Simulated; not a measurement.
**Zr3O: geometry relaxation (part 1 of 2)**

- system: Zr3O (P6₃22, 8 atoms in the cell)
- method: DFT PBE, scalar-relativistic, plane waves, PAW, PAW set soft_1, no spin polarisation

The structure derives from an entry of the Crystallography Open Database. Figures and captions count atoms from 1; the log counts them from 0 in places.

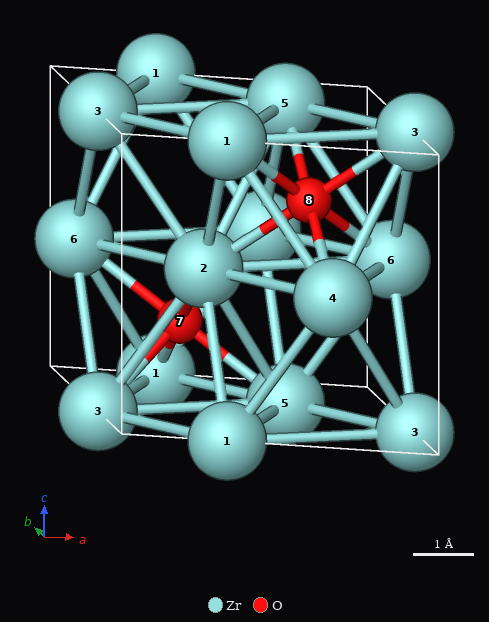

**Figure 1.** The input geometry (ball-and-stick view of the cell of the calculation, seen slightly off an axis; atoms are numbered from 1 in the order of the input). Near neighbours in the crystal (not all of them lie inside the picture): Zr has 2 O at 2.28 Å and 12 Zr at 3.20 to 3.24 Å; O has 6 Zr at 2.28 Å.

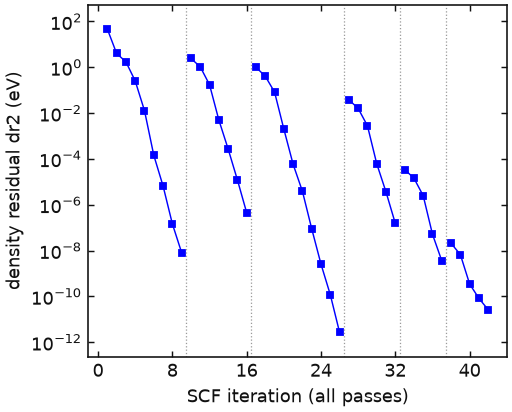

**Figure 2.** Convergence of the self-consistent field: density residual dr2 against the SCF iteration. The dotted lines part the SCF passes of the relaxation: geometry steps, rejected trials and re-solves on a re-selected basis. The 6 passes take 5 to 10 iterations each, 42 in all.

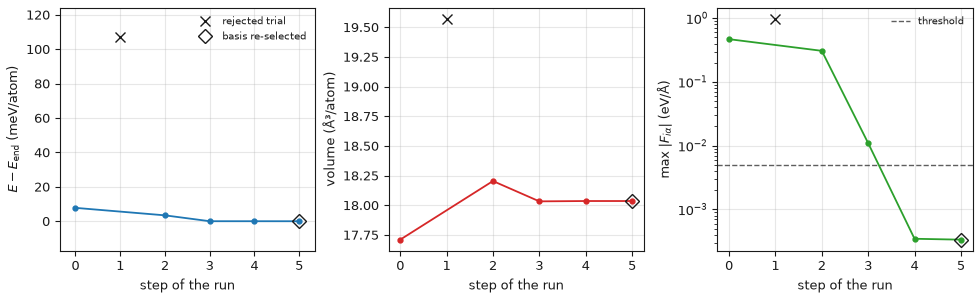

**Figure 3.** Progress of the relaxation, step by step (the first geometry is step 0 here and step 1 in the log).

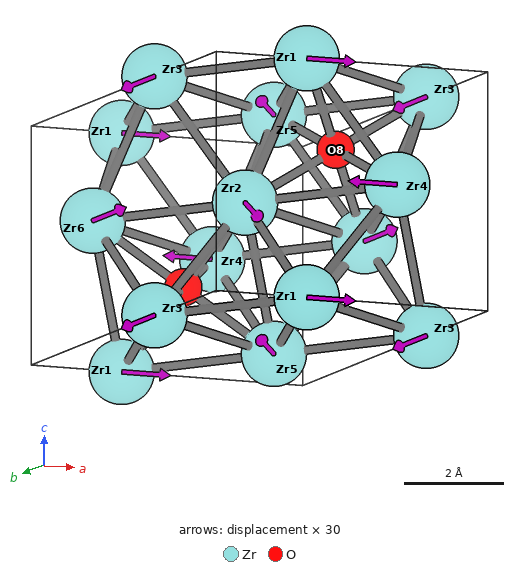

**Figure 4.** The starting structure with the displacements (without the part carried along by the change of the cell) as pink arrows, magnified 30 times (ball-and-stick view of the cell of the calculation, seen at an oblique angle). The largest moves relative to the cell, 0.035 Å, are those of Zr1, Zr2, Zr3, Zr4, Zr5 and Zr6. O stays in place. The drawn cell changes as follows: a = b 5.617 → 5.652 Å (+0.6 %), c 5.185 → 5.216 Å (+0.6 %); the volume changes by +1.8 %. Distances before and after: Zr1–Zr3 3.243 → 3.323 Å, Zr1–Zr2 3.198 → 3.238 Å, Zr1–Zr4 3.198 → 3.177 Å. The space group stays P6_322 (No. 182). The energy falls by 7.8 meV per atom in 4 geometry steps. Largest force component: 0.47 eV/Å at the start, 0.00034 eV/Å at the end. Pressure: 1.91 GPa at the start and 0.00 GPa at the end. The line search rejected the trial step at point 1 (counted from 0) and went back. A last SCF at the same geometry on a re-selected plane-wave basis shifts the energy by next to nothing (0.0 meV per atom). (Atoms are counted from 1 in the order of the input.)

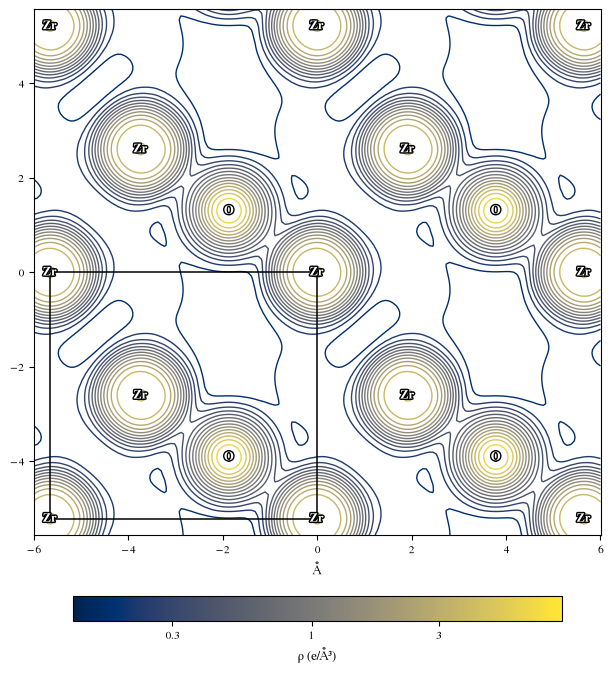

**Figure 5.** Valence electron density on the (100) plane of the conventional cell. Atoms in the plane: Zr and O. Zr–O (2.28 Å): the density is about 0.41 e/Å³ at the midpoint. Zr–Zr (3.24 Å): ρ is about 0.17 e/Å³ halfway. Away from the nuclei the density in this plane falls to 0.13 e/Å³ at its lowest. The fields are those of the smooth PAW valence density.

The input and output of the run follow.

### Input
```yaml
crystal:
  lattice:
    - [5.6172009101, 0.0, 0.0]
    - [-2.8086004551, 4.8646386863, 0.0]
    - [0.0, 0.0, 5.185]
  atoms:
    - { symbol: Zr, position: [0.3333, 0.0, 0.0] }
    - { symbol: Zr, position: [0.3333, 0.3333, 0.5] }
    - { symbol: Zr, position: [0.0, 0.3333, 0.0] }
    - { symbol: Zr, position: [0.6667, 0.0, 0.5] }
    - { symbol: Zr, position: [0.6667, 0.6667, 0.0] }
    - { symbol: Zr, position: [0.0, 0.6667, 0.5] }
    - { symbol: O, position: [0.3333333333, 0.6666666667, 0.25] }
    - { symbol: O, position: [0.6666666667, 0.3333333333, 0.75] }
basis:
  ecutwfc: 520.0
kpoints:
  mp_grid: { grid: [9, 9, 8] }
hamiltonian:
  xc: pbe
  pseudopotentials: { kind: paw, paw: { folder: soft_1 } }
scf:
  occupations: { method: gaussian, width: 0.1 }
output:
  forces: true
  stress: true
  eigenvalues: true
  write_density: true
  write_potential: true
  elf: true
  volumetric_format: npy
relax:
  adjacent_minimum: "off"
  f_tol: 0.005
  max_steps: 80
  cell: { stress_tol: 0.05 }
```

Command:
```bash
dft run input.yaml --threads 4 --pin off --max-ram 8192MiB --backend cpu --events-out ev --progress --plain --runs-dir out
```

### Log
```
Engine: dft, aarch64-unknown-linux-gnu
Pseudopotentials: kind: paw
Pseudopotential: Zr, paw, valence charge 12, recommended cutoff 420 eV (normal), [file]
Pseudopotential: O, paw, valence charge 6, recommended cutoff 420 eV (normal), [file]
Functional definition: PBE
  parameter kappa = 0.804
  parameter beta = 0.06672455060314922
  exchange = pbe_x(kappa = kappa, mu = beta*pi^2/3)
  correlation = pbe_c(beta = beta)
Crystal: 8 atoms, lattice volume = 141.684 Å³
Basis set: ecut = 520 eV, 3823 PW (Γ), exchange–correlation on 90×90×80 points (8 copies of the dense FFT grid, shifted against one another)
Bands: 51, of which v1, the nominal top of the filled ones, is band 42 counted from 1 (41 counted from 0)
Symmetry: 12 space group operations
Space group: P6322 (ITA 182), of the structure as read, at distance tolerance 5.2e-5 Å
k-points: 60 of 648 (time reversal used)
Non-local potential: Zr, projectors of the file, l = 0: 3, l = 1: 2, l = 2: 2, l = 3: 1
Non-local potential: O, projectors of the file, l = 0: 2, l = 1: 2, l = 2: 1
PAW form: soft (Blöchl's): semilocal exchange-correlation on the pseudo side does not see the compensation charge
PAW one-centre angular grid: Zr, 590 points (default); XC on 64 Gauss nodes
PAW one-centre angular grid: O, 110 points (default); XC on 64 Gauss nodes
Initial density: superposition of atomic densities (chi_scale 0.1, normalization cell, long waves kept (reshape's long-wave potential 0.05 eV rms))
Initial wavefunctions: pseudopotential atomic-orbital guess
Functional: x = pbe(κ = 0.804, μ = 0.2195149727645171), c = pbe(β = 0.06672455060314922)
SCF iter   1: F=—  HF=-26252.598917 eV  |F-HF|=—  |Δ(HF+E_count)|=         —  Δρ=1.55e-1  dr2=4.68e1  ethr=3.10e-3  ⟨swp⟩=7.2  Hψ=12416  notcnv=0
preconditioner: auto → Kerker (q_TF=auto, 2.501 Å⁻¹)  [metal: Δε(μ)=0.006 eV  Ē_g=5.372 eV  σ=0.100 eV  W_gap=0.04  n_scr=28 (ndim 8)  ℏωp=18.7 eV  f_vac=0.000  D(μ)=4.47/eV (n_scr^D=26)]
SCF iter   2: F=—  HF=-26245.156674 eV  |F-HF|=—  |Δ(HF+E_count)|=    7.44e0  Δρ=5.65e-2  dr2=4.03e0  ethr=3.10e-3  ⟨swp⟩=4.3  Hψ=7814  notcnv=0  defer=121
SCF iter   3: F=—  HF=-26244.647262 eV  |F-HF|=—  |Δ(HF+E_count)|=   5.09e-1  Δρ=2.32e-2  dr2=1.73e0  ethr=3.10e-3  ⟨swp⟩=2.1  Hψ=5030  notcnv=0  defer=139
SCF iter   4: F=—  HF=-26244.226654 eV  |F-HF|=—  |Δ(HF+E_count)|=   4.21e-1  Δρ=7.71e-3  dr2=2.54e-1  ethr=2.06e-3  ⟨swp⟩=2.6  Hψ=4314  notcnv=0  defer=137
SCF iter   5: F=—  HF=-26244.163917 eV  |F-HF|=—  |Δ(HF+E_count)|=   6.27e-2  Δρ=2.32e-3  dr2=1.28e-2  ethr=3.02e-4  ⟨swp⟩=2.0  Hψ=4441  notcnv=0  defer=138
SCF iter   6: F=—  HF=-26244.161644 eV  |F-HF|=—  |Δ(HF+E_count)|=   2.27e-3  Δρ=4.07e-4  dr2=1.44e-4  ethr=1.52e-5  ⟨swp⟩=2.1  Hψ=4301  notcnv=0  defer=132
SCF iter   7: F=—  HF=-26244.161664 eV  |F-HF|=—  |Δ(HF+E_count)|=   2.00e-5  Δρ=6.24e-5  dr2=6.54e-6  ethr=1.72e-7  ⟨swp⟩=2.2  Hψ=5211  notcnv=0  defer=132
SCF iter   8: F=—  HF=-26244.161513 eV  |F-HF|=—  |Δ(HF+E_count)|=   1.51e-4  Δρ=1.09e-5  dr2=1.46e-7  ethr=7.79e-9  ⟨swp⟩=2.0  Hψ=5159  notcnv=0  defer=132
SCF iter   9: F=-26244.161513 eV  HF=-26244.161513 eV  |F-HF|=2.77e-9  |Δ(HF+E_count)|=   1.90e-8  Δρ=2.39e-6  dr2=8.06e-9  ethr=1.19e-10  ⟨swp⟩=18.2  Hψ=22758  notcnv=0
SCF 1 converged in 9 iterations: F = -26244.161513 eV  dr2 = 8.06e-9
  greatest PAW one-centre occupation: 0.997 electrons in one spin orbital (limit 2), on the Zr atom at site 4 (counted from 0), in its partial waves of l = 0
relax step   1: F+E_penalty+E_count = -26244.16151313 eV  Δ(F+E_penalty+E_count) = +0.000e0 eV  max|allowed force component| = 4.684e-1 eV/Å  Δτ_max = 0.0000 Å  P = +1.913 GPa  Ω = 141.684 Å³  (9 SCF iters, dr2 threshold 1.00e-7 eV, accepted)
Crystal: 8 atoms, lattice volume = 156.590 Å³
Basis set: ecut = 520 eV, 4219 PW (Γ), exchange–correlation on 90×90×80 points (8 copies of the dense FFT grid, shifted against one another)
Initial density: handed on by an earlier stage of this run
Initial wavefunctions: those handed on with the density
iter 1 solved again at ethr=2.89e-3 eV; its pass at ethr=3.10e-3 eV (dr2=2.43e0 eV) is discarded
SCF iter   1: F=—  HF=-26243.990828 eV  |F-HF|=—  |Δ(HF+E_count)|=         —  Δρ=2.19e-2  dr2=2.44e0  ethr=2.89e-3  ⟨swp⟩=1.0  Hψ=16432  notcnv=0
preconditioner: auto → Kerker (q_TF=auto, 2.459 Å⁻¹)  [metal: Δε(μ)=0.003 eV  Ē_g=4.938 eV  σ=0.100 eV  W_gap=0.02  n_scr=40 (ndim 8)  ℏωp=16.8 eV  f_vac=0.000  D(μ)=5.30/eV (n_scr^D=40)]
SCF iter   2: F=—  HF=-26243.641298 eV  |F-HF|=—  |Δ(HF+E_count)|=   3.50e-1  Δρ=1.28e-2  dr2=1.05e0  ethr=2.89e-3  ⟨swp⟩=2.0  Hψ=3321  notcnv=0
SCF iter   3: F=—  HF=-26243.404201 eV  |F-HF|=—  |Δ(HF+E_count)|=   2.37e-1  Δρ=9.36e-3  dr2=1.74e-1  ethr=1.25e-3  ⟨swp⟩=3.0  Hψ=4714  notcnv=0  defer=144
SCF iter   4: F=—  HF=-26243.367502 eV  |F-HF|=—  |Δ(HF+E_count)|=   3.67e-2  Δρ=2.23e-3  dr2=5.05e-3  ethr=2.07e-4  ⟨swp⟩=2.0  Hψ=4364  notcnv=0  defer=144
SCF iter   5: F=—  HF=-26243.367076 eV  |F-HF|=—  |Δ(HF+E_count)|=   4.26e-4  Δρ=3.35e-4  dr2=2.75e-4  ethr=6.01e-6  ⟨swp⟩=3.0  Hψ=5903  notcnv=0  defer=144
SCF iter   6: F=—  HF=-26243.366820 eV  |F-HF|=—  |Δ(HF+E_count)|=   2.56e-4  Δρ=7.85e-5  dr2=1.22e-5  ethr=3.28e-7  ⟨swp⟩=2.0  Hψ=3891  notcnv=0  defer=144
SCF iter   7: F=-26243.366821 eV  HF=-26243.366821 eV  |F-HF|=6.62e-10  |Δ(HF+E_count)|=   8.47e-7  Δρ=1.68e-5  dr2=4.47e-7  ethr=9.52e-10  ⟨swp⟩=16.4  Hψ=24651  notcnv=0
SCF 2 converged in 7 iterations: F = -26243.366821 eV  dr2 = 4.47e-7
  greatest PAW one-centre occupation: 0.997 electrons in one spin orbital (limit 2), on the Zr atom at site 0 (counted from 0), in its partial waves of l = 0
relax step   2: F+E_penalty+E_count = -26243.36682056 eV  Δ(F+E_penalty+E_count) = +7.947e-1 eV  max|allowed force component| = 9.866e-1 eV/Å  Δτ_max = 0.1950 Å  P = -5.101 GPa  Ω = 156.590 Å³  energy of the carried Pulay correction = -5.347e-4 eV  (7 SCF iters, dr2 threshold 8.00e-7 eV, rejected (line search))
Crystal: 8 atoms, lattice volume = 145.636 Å³
Basis set: ecut = 520 eV, 3931 PW (Γ), exchange–correlation on 90×90×80 points (8 copies of the dense FFT grid, shifted against one another)
iter 1 solved again at ethr=1.18e-3 eV; its pass at ethr=3.10e-3 eV (dr2=9.94e-1 eV) is discarded
SCF iter   1: F=—  HF=-26244.457764 eV  |F-HF|=—  |Δ(HF+E_count)|=         —  Δρ=1.55e-2  dr2=1.00e0  ethr=1.18e-3  ⟨swp⟩=1.0  Hψ=15738  notcnv=0
preconditioner: auto → Kerker (q_TF=auto, 2.489 Å⁻¹)  [metal: Δε(μ)=0.019 eV  Ē_g=4.747 eV  σ=0.100 eV  W_gap=0.11  n_scr=28 (ndim 8)  ℏωp=17.4 eV  f_vac=0.000  D(μ)=6.48/eV (n_scr^D=70)]
SCF iter   2: F=—  HF=-26244.308250 eV  |F-HF|=—  |Δ(HF+E_count)|=   1.50e-1  Δρ=8.89e-3  dr2=4.09e-1  ethr=1.18e-3  ⟨swp⟩=2.0  Hψ=3589  notcnv=0
SCF iter   3: F=—  HF=-26244.214911 eV  |F-HF|=—  |Δ(HF+E_count)|=   9.33e-2  Δρ=6.33e-3  dr2=8.30e-2  ethr=4.87e-4  ⟨swp⟩=2.2  Hψ=4597  notcnv=0  defer=145
SCF iter   4: F=—  HF=-26244.196804 eV  |F-HF|=—  |Δ(HF+E_count)|=   1.81e-2  Δρ=1.41e-3  dr2=2.01e-3  ethr=9.88e-5  ⟨swp⟩=2.0  Hψ=4118  notcnv=0  defer=145
SCF iter   5: F=—  HF=-26244.196493 eV  |F-HF|=—  |Δ(HF+E_count)|=   3.11e-4  Δρ=1.92e-4  dr2=5.79e-5  ethr=2.39e-6  ⟨swp⟩=3.0  Hψ=5526  notcnv=0  defer=145
SCF iter   6: F=—  HF=-26244.196486 eV  |F-HF|=—  |Δ(HF+E_count)|=   6.77e-6  Δρ=4.66e-5  dr2=3.86e-6  ethr=6.89e-8  ⟨swp⟩=2.0  Hψ=3891  notcnv=0  defer=145
SCF iter   7: F=—  HF=-26244.196333 eV  |F-HF|=—  |Δ(HF+E_count)|=   1.54e-4  Δρ=8.86e-6  dr2=8.94e-8  ethr=4.60e-9  ⟨swp⟩=2.1  Hψ=5039  notcnv=0  defer=145
SCF iter   8: F=—  HF=-26244.196333 eV  |F-HF|=—  |Δ(HF+E_count)|=   1.39e-8  Δρ=1.56e-6  dr2=2.54e-9  ethr=1.06e-10  ⟨swp⟩=2.5  Hψ=4799  notcnv=0  defer=145
SCF iter   9: F=—  HF=-26244.196333 eV  |F-HF|=—  |Δ(HF+E_count)|=  9.13e-10  Δρ=3.09e-7  dr2=1.18e-10  ethr=3.03e-12  ⟨swp⟩=2.7  Hψ=5372  notcnv=0  defer=145
SCF iter  10: F=-26244.196333 eV  HF=-26244.196333 eV  |F-HF|=7.28e-12  |Δ(HF+E_count)|=  2.91e-11  Δρ=5.03e-8  dr2=2.67e-12  ethr=1.00e-12  ⟨swp⟩=12.5  Hψ=14797  notcnv=0
SCF 3 converged in 10 iterations: F = -26244.196333 eV  dr2 = 2.67e-12
relax step   3: F+E_penalty+E_count = -26244.19633271 eV  Δ(F+E_penalty+E_count) = -3.482e-2 eV  max|allowed force component| = 3.075e-1 eV/Å  Δτ_max = 0.0602 Å  P = -0.638 GPa  Ω = 145.636 Å³  energy of the carried Pulay correction = -1.472e-4 eV  (10 SCF iters, accepted)
Crystal: 8 atoms, lattice volume = 144.266 Å³
Basis set: ecut = 520 eV, 3883 PW (Γ), exchange–correlation on 90×90×80 points (8 copies of the dense FFT grid, shifted against one another)
iter 1 solved again at ethr=4.54e-5 eV; its pass at ethr=3.10e-3 eV (dr2=3.82e-2 eV) is discarded
SCF iter   1: F=—  HF=-26244.233644 eV  |F-HF|=—  |Δ(HF+E_count)|=         —  Δρ=2.91e-3  dr2=3.82e-2  ethr=4.54e-5  ⟨swp⟩=1.7  Hψ=12187  notcnv=0
preconditioner: auto → Kerker (q_TF=auto, 2.493 Å⁻¹)  [metal: Δε(μ)=0.000 eV  Ē_g=4.828 eV  σ=0.100 eV  W_gap=0.00  n_scr=28 (ndim 8)  ℏωp=17.5 eV  f_vac=0.000  D(μ)=6.02/eV (n_scr^D=58)]
SCF iter   2: F=—  HF=-26244.228141 eV  |F-HF|=—  |Δ(HF+E_count)|=   5.50e-3  Δρ=1.67e-3  dr2=1.60e-2  ethr=4.54e-5  ⟨swp⟩=1.0  Hψ=3062  notcnv=0
SCF iter   3: F=—  HF=-26244.224425 eV  |F-HF|=—  |Δ(HF+E_count)|=   3.72e-3  Δρ=1.19e-3  dr2=2.79e-3  ethr=1.90e-5  ⟨swp⟩=2.0  Hψ=3699  notcnv=0
SCF iter   4: F=—  HF=-26244.223806 eV  |F-HF|=—  |Δ(HF+E_count)|=   6.19e-4  Δρ=2.64e-4  dr2=6.14e-5  ethr=3.32e-6  ⟨swp⟩=2.0  Hψ=4143  notcnv=0
SCF iter   5: F=—  HF=-26244.223641 eV  |F-HF|=—  |Δ(HF+E_count)|=   1.65e-4  Δρ=4.37e-5  dr2=3.58e-6  ethr=7.31e-8  ⟨swp⟩=2.6  Hψ=5083  notcnv=0
SCF iter   6: F=-26244.223640 eV  HF=-26244.223640 eV  |F-HF|=5.46e-8  |Δ(HF+E_count)|=   5.07e-7  Δρ=1.02e-5  dr2=1.52e-7  ethr=9.52e-10  ⟨swp⟩=12.7  Hψ=23062  notcnv=0
SCF 4 converged in 6 iterations: F = -26244.223640 eV  dr2 = 1.52e-7
relax step   4: F+E_penalty+E_count = -26244.22364001 eV  Δ(F+E_penalty+E_count) = -2.731e-2 eV  max|allowed force component| = 1.096e-2 eV/Å  Δτ_max = 0.0265 Å  P = +0.002 GPa  Ω = 144.266 Å³  energy of the carried Pulay correction = -9.662e-5 eV  (6 SCF iters, dr2 threshold 8.00e-7 eV, accepted)
```

The PBE cell relaxation behind this (8 atoms in its input) took 1.7 min of wall time on 4 threads of Arm Neoverse V1, with a peak memory of 0.8 GiB. The host was shared, and the program was a development build.
